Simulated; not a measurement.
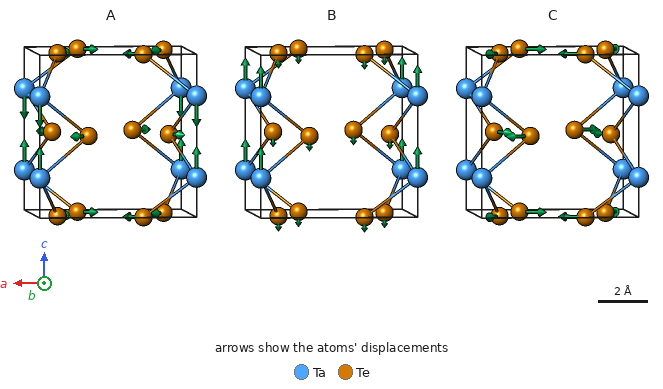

Modes of solid TaTe4, space group P4/mcc (No. 124), at the zone centre. The green arrows give the relative displacements of the atoms. A ball-and-stick model of the cell of the calculation, seen from a free direction.

All numbers below come from DFT PBEsol, scalar-relativistic, plane waves, PAW.

The frequencies depend somewhat on the k-mesh and the smearing.

**Which are infrared-active and which Raman-active?**

A is A₂g, silent by symmetry (neither infrared- nor Raman-active) (161 cm⁻¹). B is A₂u, infrared-active by symmetry (153 cm⁻¹). C is B₂g, Raman-active by symmetry (105 cm⁻¹). The crystal has a centre of inversion, so no mode is both. In a metal the free carriers screen the infrared response.

Run time: the PBEsol phonon run behind this took 40 min of wall time on 2 threads of Arm Neoverse V2, with a peak memory of 6.4 GiB. The host was shared, and the program was a development build.
